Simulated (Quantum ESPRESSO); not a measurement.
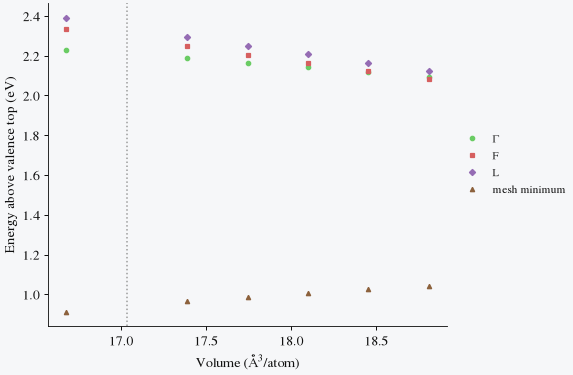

Lowest conduction level at each named k point, counted from the valence-band top at Z, and the lowest one over the whole k mesh (the mesh minimum, which lies off these points). In reduced coordinates of the cell that was run, F is (0.5, 0.5, 0), L is (0.5, 0, 0) and Z is (0.5, 0.5, 0.5). One run is left out (dotted line).

System: WS₂, space group R3m (No. 160), 3 atoms in the primitive cell. The cell is scaled at fixed shape and fractional positions. At 17.74 Å³/atom, a = 3.158 Å, c = 18.490 Å (hexagonal axes). Method: LDA, GBRV 1.5 LDA, no spin polarisation, no spin-orbit coupling, 10×10×10 k mesh, 762 eV cutoff, Fermi-Dirac smearing of 0.05 eV (Quantum ESPRESSO 7.5).

```
       volume  Γ (eV)  F (eV)  L (eV)  mesh minimum (eV)  pressure (GPa)
16.68 Å³/atom    2.23    2.33    2.39               0.91             8.3
17.39 Å³/atom    2.19    2.25    2.30               0.97             0.1
17.74 Å³/atom    2.17    2.21    2.25               0.99            −3.3
18.10 Å³/atom    2.14    2.16    2.21               1.01            −6.4
18.45 Å³/atom    2.12    2.12    2.17               1.03            −9.2
18.81 Å³/atom    2.09    2.08    2.12               1.04           −11.7
```

**What does the missing run, at 17.03 Å³/atom, give?**

Fits through the other points against the logarithm of the volume give 2.21 eV at Γ, 2.29 eV at F, 2.34 eV at L and 0.94 eV at the mesh minimum (straight lines). The run itself gives 2.21, 2.29, 2.34 and 0.94 eV, within 0.01 eV of the estimates.

**What are the deformation potentials dE/d ln V?**

Straight lines against ln V have slopes of −1.1 eV at Γ, −2.1 eV at F, −2.2 eV at L and +1.1 eV at the mesh minimum.

Spin-orbit coupling is left out, which matters for W. LDA, GGA and most meta-GGA functionals understate gaps.

Wall-clock times with 3 atoms in the input: LDA single point (6 runs), 95 s to 1.7 min each on 2 MPI ranks of Intel Xeon 6975P-C (Granite Rapids); LDA band structure, 5.8 min on 2 MPI ranks of Arm Neoverse V1. The times give a sense of scale, and aren't a controlled comparison. The hosts were shared with other jobs, which can slow a run.
